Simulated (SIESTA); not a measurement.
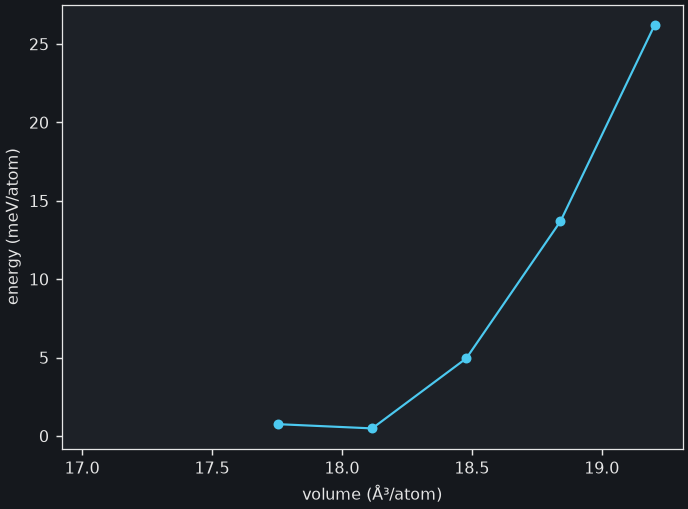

The picture above shows the energy against volume for Sc₂C, space group P-3m1 (No. 164).

The given structure:
```cif
data_structure
_symmetry_space_group_name_H-M 'P 1'
_symmetry_Int_Tables_number 1
_cell_length_a 3.3328
_cell_length_b 3.3328
_cell_length_c 5.6499
_cell_angle_alpha 90.000
_cell_angle_beta 90.000
_cell_angle_gamma 120.000
_cell_volume 54.35
loop_
_atom_site_label
_atom_site_type_symbol
_atom_site_fract_x
_atom_site_fract_y
_atom_site_fract_z
_atom_site_occupancy
Sc1 Sc 0.33333 0.66667 0.28244 1
Sc2 Sc 0.66667 0.33333 0.71756 1
C1 C 0.00000 0.00000 0.50000 1
```

How it was computed, with SIESTA 5.4.2: DFT in numerical atomic orbitals with pseudopotentials, no spin polarisation; energies at scaled volumes of the given cell, shape and fractions fixed, counted from the fit's minimum, third-order Birch-Murnaghan fit. Level: PBE.

k mesh 9×9×5; occupations Fermi–Dirac; smearing width 0.05 eV; potentials PseudoDojo 0.4 standard NC; program settings basis TZP, mesh cutoff 800 Ry.

The points at volume 17.03 Å³/atom and 17.39 Å³/atom are left out of the plot. What values does the calculation give there?

```csv
volume (Å³/atom),energy (meV/atom)
17.03,17.35
17.39,6.18
```

Note: the atomic fractions, and in a volume scan the shape, are frozen while scaling, which makes layered, chain and framework solids too stiff.

The PBE equation of state behind this (3 atoms in its input) took 8.3 min of wall time on one thread of Arm Neoverse V2. The host was shared, so the time is rough.
